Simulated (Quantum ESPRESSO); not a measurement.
# MoPt (P-6m2) in Quantum ESPRESSO: equation of state

How stiff is MoPt in PBEsol, and what volume does it want? The cell is scaled to several volumes.

Program: Quantum ESPRESSO 7.5. These are calculated values, not measurements. Logs are shortened: lines on timing, memory, paths and dates and some standing lists are left out, and cuts for length are marked.

## 1. The crystal as given

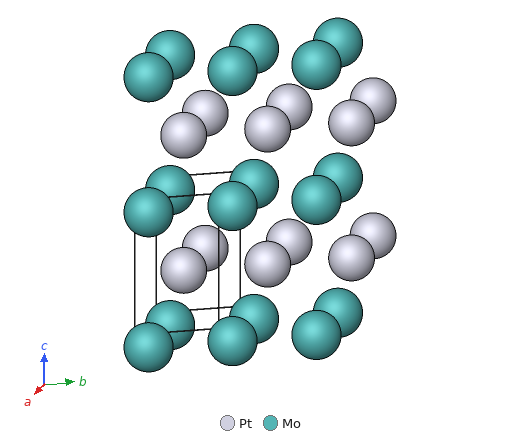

The structure, seen slightly off an axis (platinum light grey, molybdenum teal).

The cell comes from a database or a generator and needn't be the stable form of this composition.

## 2. Single point, PBEsol, 14.67 Å³/atom

Input file pw.in:

```
&CONTROL
  calculation = 'scf'
  prefix = 'pwscf'
  outdir = './tmp'
  pseudo_dir = './pseudo'
  tprnfor = .true.
  tstress = .true.
  disk_io = 'nowf'
/
&SYSTEM
  ibrav = 0
  nat = 2
  ntyp = 2
  ecutwfc = 45
  ecutrho = 360
  nbnd = 22
  occupations = 'smearing'
  smearing = 'fd'
  degauss = 0.00367493
/
&ELECTRONS
  conv_thr = 4d-10
  electron_maxstep = 120
  mixing_beta = 0.5
/
ATOMIC_SPECIES
Pt   195.0840 pt_pbesol_v1.4.uspp.F.UPF
Mo    95.9500 mo_pbesol_v1.uspp.F.UPF
CELL_PARAMETERS angstrom
   2.7638774491    0.0000000000    0.0000000000
  -1.3819387245    2.3935880838    0.0000000000
   0.0000000000    0.0000000000    4.4346725177
ATOMIC_POSITIONS crystal
Pt     0.3333333333    0.6666666667    0.5000000000
Mo     0.6666666667    0.3333333333    0.0000000000
K_POINTS automatic
11 11 6 0 0 0
```

Potentials or basis: GBRV 1.5 PBEsol.

Run with:

```
$ OMP_NUM_THREADS=1 mpirun -n 2 pw.x -nk 2 -in pw.in > pw.out
```

pw.out:

```text
This program is part of the open-source Quantum ESPRESSO suite
     for quantum simulation of materials; please cite
         "P. Giannozzi et al., J. Phys.:Condens. Matter 21 395502 (2009);
         "P. Giannozzi et al., J. Phys.:Condens. Matter 29 465901 (2017);
         "P. Giannozzi et al., J. Chem. Phys. 152 154105 (2020);
     in publications or presentations arising from this work. More details at

     Message from routine setup:
     using ibrav=0 with symmetry is DISCOURAGED, use correct ibrav instead

     K-points division:     npool     =       2
     Subspace diagonalization in iterative solution of the eigenvalue problem:
     a serial algorithm will be used

     G-vector sticks info
     --------------------
     sticks:   dense  smooth     PW     G-vecs:    dense   smooth      PW
     Sum         673     349    109                22887     8051    1449

     Using Slab Decomposition

     bravais-lattice index     =            0
     lattice parameter (alat)  =       5.2230  a.u.
     unit-cell volume          =     197.9823 (a.u.)^3
     number of atoms/cell      =            2
     number of atomic types    =            2
     number of electrons       =        30.00
     number of Kohn-Sham states=           22
     kinetic-energy cutoff     =      45.0000  Ry
     charge density cutoff     =     360.0000  Ry
     scf convergence threshold =      4.0E-10
     mixing beta               =       0.5000
     number of iterations used =            8  plain     mixing
     Exchange-correlation= SLA  PW   PSX  PSC
                           (   1   4  10   8   0   0   0)

     celldm(1)=   5.222971  celldm(2)=   0.000000  celldm(3)=   0.000000
     celldm(4)=   0.000000  celldm(5)=   0.000000  celldm(6)=   0.000000

     crystal axes: (cart. coord. in units of alat)
               a(1) = (   1.000000   0.000000   0.000000 )
               a(2) = (  -0.500000   0.866025   0.000000 )
               a(3) = (   0.000000   0.000000   1.604511 )

     reciprocal axes: (cart. coord. in units 2 pi/alat)
               b(1) = (  1.000000  0.577350 -0.000000 )
               b(2) = (  0.000000  1.154701  0.000000 )
               b(3) = (  0.000000 -0.000000  0.623243 )

     PseudoPot. # 1 for Pt read from file:
     pt_pbesol_v1.4.uspp.F.UPF
     Pseudo is Ultrasoft + core correction, Zval = 16.0
     Generated by new atomic code, or converted to UPF format
     Using radial grid of  985 points,  6 beta functions with:
                l(1) =   0
                l(2) =   0
                l(3) =   1
                l(4) =   1
                l(5) =   2
                l(6) =   2
     Q(r) pseudized with  8 coefficients,  rinner =    1.300   1.300   1.300
                                                       1.300   1.300

     PseudoPot. # 2 for Mo read from file:
     mo_pbesol_v1.uspp.F.UPF
     Pseudo is Ultrasoft + core correction, Zval = 14.0
     Generated by new atomic code, or converted to UPF format
     Using radial grid of  889 points,  6 beta functions with:
                l(1) =   0
                l(2) =   0
                l(3) =   1
                l(4) =   1
                l(5) =   2
                l(6) =   2
     Q(r) pseudized with  6 coefficients,  rinner =    1.000   1.000   1.000
                                                       1.000   1.000

     atomic species   valence    mass     pseudopotential
     Pt               16.00   195.08400     Pt( 1.00)
     Mo               14.00    95.95000     Mo( 1.00)

     12 Sym. Ops. (no inversion) found

   Cartesian axes

     site n.     atom                  positions (alat units)
         1        Pt     tau(   1) = (  -0.0000000   0.5773503   0.8022556  )
         2        Mo     tau(   2) = (   0.5000000   0.2886751   0.0000000  )

     number of k points=    64  Fermi-Dirac smearing, width (Ry)=  0.0037
                       cart. coord. in units 2pi/alat
        k(    1) = (   0.0000000   0.0000000   0.0000000), wk =   0.0027548
        k(    2) = (   0.0000000   0.0000000   0.1038738), wk =   0.0055096
        k(    3) = (   0.0000000   0.0000000   0.2077476), wk =   0.0055096
        k(    4) = (   0.0000000   0.0000000  -0.3116214), wk =   0.0027548
        k(    5) = (   0.0000000   0.1049728   0.0000000), wk =   0.0165289
        k(    6) = (   0.0000000   0.1049728   0.1038738), wk =   0.0330579
[... 56 lines left out ...]
        k(   63) = (   0.2727273   0.5773503   0.2077476), wk =   0.0330579
        k(   64) = (   0.2727273   0.5773503  -0.3116214), wk =   0.0165289

     Dense  grid:    22887 G-vectors     FFT dimensions: (  32,  32,  54)

     Smooth grid:     8051 G-vectors     FFT dimensions: (  24,  24,  36)

     Initial potential from superposition of free atoms

     starting charge      29.4990, renormalised to      30.0000

     negative rho (up, down):  1.857E-01 0.000E+00
     Starting wfcs are   25 randomized atomic wfcs

     Self-consistent Calculation

     iteration #  1     ecut=    45.00 Ry     beta= 0.50
     Davidson diagonalization with overlap
     ethr =  1.00E-02,  avg # of iterations =  4.1

     negative rho (up, down):  1.692E-01 0.000E+00

     total energy              =    -347.66198734 Ry
     estimated scf accuracy    <       4.04187286 Ry

     iteration #  2     ecut=    45.00 Ry     beta= 0.50
     Davidson diagonalization with overlap
     ethr =  1.00E-02,  avg # of iterations =  2.4

     negative rho (up, down):  1.730E-01 0.000E+00

     total energy              =    -348.85510236 Ry
     estimated scf accuracy    <      12.32891969 Ry

     iteration #  3     ecut=    45.00 Ry     beta= 0.50
     Davidson diagonalization with overlap
     ethr =  1.00E-02,  avg # of iterations =  2.0

     negative rho (up, down):  1.747E-01 0.000E+00

     total energy              =    -349.79650986 Ry
     estimated scf accuracy    <       0.67737770 Ry

     iteration #  4     ecut=    45.00 Ry     beta= 0.50
     Davidson diagonalization with overlap
     ethr =  2.26E-03,  avg # of iterations =  2.0

     negative rho (up, down):  1.734E-01 0.000E+00

     total energy              =    -349.90626326 Ry
     estimated scf accuracy    <       0.09608907 Ry

     iteration #  5     ecut=    45.00 Ry     beta= 0.50
     Davidson diagonalization with overlap
     ethr =  3.20E-04,  avg # of iterations =  2.2

     negative rho (up, down):  1.739E-01 0.000E+00

     total energy              =    -349.91953214 Ry
     estimated scf accuracy    <       0.00544819 Ry
[... 28 lines left out ...]
     iteration #  9     ecut=    45.00 Ry     beta= 0.50
     Davidson diagonalization with overlap
     ethr =  4.31E-08,  avg # of iterations =  1.0

     negative rho (up, down):  1.739E-01 0.000E+00

     total energy              =    -349.92094602 Ry
     estimated scf accuracy    <       0.00000010 Ry

     iteration # 10     ecut=    45.00 Ry     beta= 0.50
     Davidson diagonalization with overlap
     ethr =  3.38E-10,  avg # of iterations =  4.1

     negative rho (up, down):  1.739E-01 0.000E+00

     total energy              =    -349.92094610 Ry
     estimated scf accuracy    <       0.00000003 Ry

     iteration # 11     ecut=    45.00 Ry     beta= 0.50
     Davidson diagonalization with overlap
     ethr =  1.09E-10,  avg # of iterations =  1.8

     negative rho (up, down):  1.739E-01 0.000E+00

     total energy              =    -349.92094610 Ry
     estimated scf accuracy    <       0.00000003 Ry

     iteration # 12     ecut=    45.00 Ry     beta= 0.50
     Davidson diagonalization with overlap
     ethr =  1.00E-10,  avg # of iterations =  1.0

     negative rho (up, down):  1.739E-01 0.000E+00

     End of self-consistent calculation

          k = 0.0000 0.0000 0.0000 (  1013 PWs)   bands (ev):

   -37.8078 -30.3583 -29.9603 -29.9603 -12.0251 -11.1881 -11.1881  13.4520
    16.4630  19.1711  19.1711  20.6039  20.7233  20.7233  22.4797  22.4797
    23.5324  25.5296  25.5296  32.2636  36.6622  38.7996

          k = 0.0000 0.0000 0.1039 (  1020 PWs)   bands (ev):

   -37.8089 -30.3549 -29.9603 -29.9603 -12.0372 -11.1884 -11.1884  13.7061
    16.5945  19.1235  19.1235  20.3759  20.6496  20.6496  22.6658  22.6658
    22.6885  25.5479  25.5479  33.4859  36.2189  38.8912

          k = 0.0000 0.0000 0.2077 (  1032 PWs)   bands (ev):

   -37.8111 -30.3483 -29.9602 -29.9602 -12.0614 -11.1888 -11.1888  14.2955
    16.9970  19.0478  19.0478  19.6034  20.4839  20.4839  21.4022  23.0980
    23.0980  25.5137  25.5137  35.5352  36.4178  37.8695

          k = 0.0000 0.0000-0.3116 (  1014 PWs)   bands (ev):

   -37.8121 -30.3449 -29.9602 -29.9602 -12.0732 -11.1890 -11.1890  14.6450
    17.4647  18.7819  19.0183  19.0183  20.3962  20.3962  20.9638  23.3538
    23.3538  25.4479  25.4479  36.1638  36.2176  39.6009

          k = 0.0000 0.1050 0.0000 (  1029 PWs)   bands (ev):

   -37.7925 -30.3541 -29.9904 -29.9677 -12.0118 -11.2925 -11.2115  13.7638
    16.6783  18.9436  19.3970  20.3132  20.6011  20.8180  22.2925  22.7595
    22.8666  25.5740  26.6730  32.2272  37.2766  39.1902

          k = 0.0000 0.1050 0.1039 (  1019 PWs)   bands (ev):

   -37.7935 -30.3510 -29.9904 -29.9677 -12.0228 -11.2923 -11.2117  14.0103
    16.8096  18.9198  19.3439  20.1528  20.5072  20.5832  22.3973  22.6375
    22.9017  25.5623  26.2039  33.5100  36.8109  39.3251

          k = 0.0000 0.1050 0.2077 (  1020 PWs)   bands (ev):

   -37.7954 -30.3448 -29.9905 -29.9676 -12.0447 -11.2920 -11.2123  14.5882
    17.2025  18.8643  19.2651  19.5145  19.9453  20.4959  21.8166  23.0408
    23.2807  25.4555  25.6554  35.7973  36.7164  38.3191

          k = 0.0000 0.1050-0.3116 (  1018 PWs)   bands (ev):

   -37.7964 -30.3418 -29.9906 -29.9676 -12.0556 -11.2919 -11.2125  14.9385
    17.6756  18.5414  19.0125  19.2367  19.7738  20.4349  21.5217  23.3429
    23.5319  25.3402  25.4180  36.4646  36.8223  39.7292
[... 307 lines left out ...]
          k = 0.2727 0.4724-0.3116 (  1012 PWs)   bands (ev):

   -37.5984 -30.3027 -30.2668 -30.1517 -12.1934 -11.8346 -11.8161  17.2946
    17.3804  18.1899  18.7929  19.0268  21.1239  22.0905  22.5627  23.8789
    25.7885  27.7498  30.4192  32.2586  34.3661  35.3945

          k = 0.2727 0.5774 0.0000 (  1004 PWs)   bands (ev):

   -37.5888 -30.2990 -30.2552 -30.1841 -12.1707 -11.9292 -11.8347  17.0458
    17.6804  18.3109  18.8054  18.8617  21.1108  22.3091  24.0431  24.7066
    24.8635  27.6628  29.3748  30.7376  36.1358  37.1178

          k = 0.2727 0.5774 0.1039 (  1004 PWs)   bands (ev):

   -37.5885 -30.2994 -30.2558 -30.1844 -12.1688 -11.9286 -11.8317  17.1472
    17.7746  18.1961  18.4621  19.0877  21.1471  22.3500  23.8598  24.2094
    24.9587  28.1733  29.6007  31.1761  35.2719  35.7708

          k = 0.2727 0.5774 0.2077 (  1014 PWs)   bands (ev):

   -37.5880 -30.3002 -30.2569 -30.1850 -12.1650 -11.9273 -11.8258  17.3039
    17.8825  18.1404  18.1843  19.1961  21.2037  22.3697  22.9762  23.7651
    25.4106  29.4002  29.6125  32.4846  33.4409  34.8666

          k = 0.2727 0.5774-0.3116 (  1014 PWs)   bands (ev):

   -37.5877 -30.3006 -30.2575 -30.1853 -12.1632 -11.9265 -11.8229  17.4568
    17.5655  18.1662  18.4528  19.1530  21.2586  22.0206  22.8614  23.5637
    25.6655  29.2694  31.2372  31.6613  33.3908  34.5417

     the Fermi energy is    23.2767 ev

!    total energy              =    -349.92094611 Ry
     estimated scf accuracy    <          4.6E-11 Ry
     smearing contrib. (-TS)   =      -0.00073922 Ry
     internal energy E=F+TS    =    -349.92020689 Ry

     The total energy is F=E-TS. E is the sum of the following terms:
     one-electron contribution =     -33.63282872 Ry
     hartree contribution      =      41.13894663 Ry
     xc contribution           =     -75.99367669 Ry
     ewald contribution        =    -281.43264809 Ry

     convergence has been achieved in  12 iterations

     negative rho (up, down):  1.739E-01 0.000E+00

     Forces acting on atoms (cartesian axes, Ry/au):

     atom    1 type  1   force =     0.00000000    0.00000000    0.00000000
     atom    2 type  2   force =     0.00000000    0.00000000    0.00000000

     Total force =     0.000000     Total SCF correction =     0.000000

     Computing stress (Cartesian axis) and pressure

     negative rho (up, down):  1.739E-01 0.000E+00
          total   stress  (Ry/bohr**3)                   (kbar)     P=       54.86
   0.00032022  -0.00000000   0.00000000           47.11       -0.00        0.00
  -0.00000000   0.00032022  -0.00000000           -0.00       47.11       -0.00
   0.00000000   0.00000000   0.00047842            0.00        0.00       70.38

=------------------------------------------------------------------------------=
   JOB DONE.
=------------------------------------------------------------------------------=
```

Wall time 12 s (2 MPI ranks of Arm Neoverse V2, shared host); peak memory 0.2 GiB.

What came out:

| Item | Value |
| --- | --- |
| Free energy | -4760.9170 eV |
| Pressure | 5.5 GPa |
| Band gap on the k mesh | none (metal or under the smearing width) |

## 3. Single point, PBEsol, 14.98 Å³/atom

Changes to pw.in since step 2:

```diff
@@ -29,5 +29,5 @@
 CELL_PARAMETERS angstrom
-   2.7638774491    0.0000000000    0.0000000000
-  -1.3819387245    2.3935880838    0.0000000000
-   0.0000000000    0.0000000000    4.4346725177
+   2.7833420161    0.0000000000    0.0000000000
+  -1.3916710080    2.4104448933    0.0000000000
+   0.0000000000    0.0000000000    4.4659036349
 ATOMIC_POSITIONS crystal
```

Potentials or basis: GBRV 1.5 PBEsol.

Run with:

```
$ OMP_NUM_THREADS=1 mpirun -n 2 pw.x -nk 2 -in pw.in > pw.out
```

Run time: 13 s. Hardware: 2 MPI ranks of Arm Neoverse V2, shared host; peak memory 0.2 GiB.

It converged, with:

| Quantity | Value |
| --- | --- |
| Free energy | -4760.9276 eV |
| Pressure | -1.0 GPa |
| Band gap on the k mesh | none (metal or under the smearing width) |

## 4. Single point, PBEsol, 15.29 Å³/atom

Changes to pw.in since step 3:

```diff
@@ -29,5 +29,5 @@
 CELL_PARAMETERS angstrom
-   2.7833420161    0.0000000000    0.0000000000
-  -1.3916710080    2.4104448933    0.0000000000
-   0.0000000000    0.0000000000    4.4659036349
+   2.8025380848    0.0000000000    0.0000000000
+  -1.4012690424    2.4270691765    0.0000000000
+   0.0000000000    0.0000000000    4.4967039436
 ATOMIC_POSITIONS crystal
```

Run with:

```
$ OMP_NUM_THREADS=1 mpirun -n 2 pw.x -nk 2 -in pw.in > pw.out
```

Run time: 13 s. Hardware: 2 MPI ranks of Arm Neoverse V2, shared host; peak memory 0.2 GiB.

Results (log left out):

```yaml
Free_energy: -4760.9144 eV
Pressure: -6.8 GPa
Band_gap_on_the_k_mesh: none (metal or under the smearing width)
```

(Continued in part 2 of 2.)
